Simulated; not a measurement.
Crystal: NaHO, the geometry relaxed with the program, DFT PBEsol, scalar-relativistic, plane waves, PAW.

```cif
data_structure
_symmetry_space_group_name_H-M 'P 1'
_symmetry_Int_Tables_number 1
_cell_length_a 3.4030
_cell_length_b 3.3742
_cell_length_c 5.6586
_cell_angle_alpha 90.000
_cell_angle_beta 106.407
_cell_angle_gamma 90.000
_cell_volume 62.33
loop_
_atom_site_label
_atom_site_type_symbol
_atom_site_fract_x
_atom_site_fract_y
_atom_site_fract_z
_atom_site_occupancy
Na1 Na 0.66697 0.75000 0.81828 1
Na2 Na 0.33303 0.25000 0.18172 1
H1 H 0.96911 0.75000 0.42071 1
H2 H 0.03089 0.25000 0.57929 1
O1 O 0.85568 0.75000 0.24221 1
O2 O 0.14432 0.25000 0.75779 1
```

Q: What does its first Brillouin zone look like, and which path through it is standard?

A: It has a primitive monoclinic lattice (mP; extended symbol mP1). The zone is a hexagonal prism in its combinatorial type: 8 faces (6 with 4 edges, 2 with 6 edges), 18 edges, 12 vertices. Path: Γ–Z–D–B–Γ–A–E–Z–C₂–Y₂–Γ.

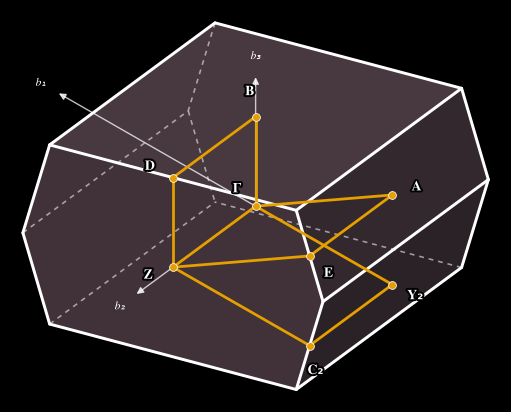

Labels and path follow the convention of Hinuma et al. (2017), as computed by seekpath; the arrows show the directions of the reciprocal primitive vectors b₁, b₂, b₃, in which coordinates are given; lengths include the factor 2π.

```json
{"point": "Γ", "k₁": "0", "k₂": "0", "k₃": "0", "length of k (1/Å)": "0.000"}
{"point": "Z", "k₁": "0", "k₂": "1/2", "k₃": "0", "length of k (1/Å)": "0.931"}
{"point": "B", "k₁": "0", "k₂": "0", "k₃": "1/2", "length of k (1/Å)": "0.579"}
{"point": "Y₂", "k₁": "−1/2", "k₂": "0", "k₃": "0", "length of k (1/Å)": "0.962"}
{"point": "C₂", "k₁": "−1/2", "k₂": "1/2", "k₃": "0", "length of k (1/Å)": "1.339"}
{"point": "D", "k₁": "0", "k₂": "1/2", "k₃": "1/2", "length of k (1/Å)": "1.096"}
{"point": "A", "k₁": "−1/2", "k₂": "0", "k₃": "1/2", "length of k (1/Å)": "0.973"}
{"point": "E", "k₁": "−1/2", "k₂": "1/2", "k₃": "1/2", "length of k (1/Å)": "1.347"}
```

The PBEsol cell relaxation behind this (6 atoms in its input) took 2.2 min of wall time on one thread of Intel Xeon Platinum 8488C (Sapphire Rapids). Command: `dft run input.yaml --threads 1 --pin off --max-ram 2560MiB --backend cpu --events-out ev --progress --plain --runs-dir out`. The host was shared, and the program was a development build.
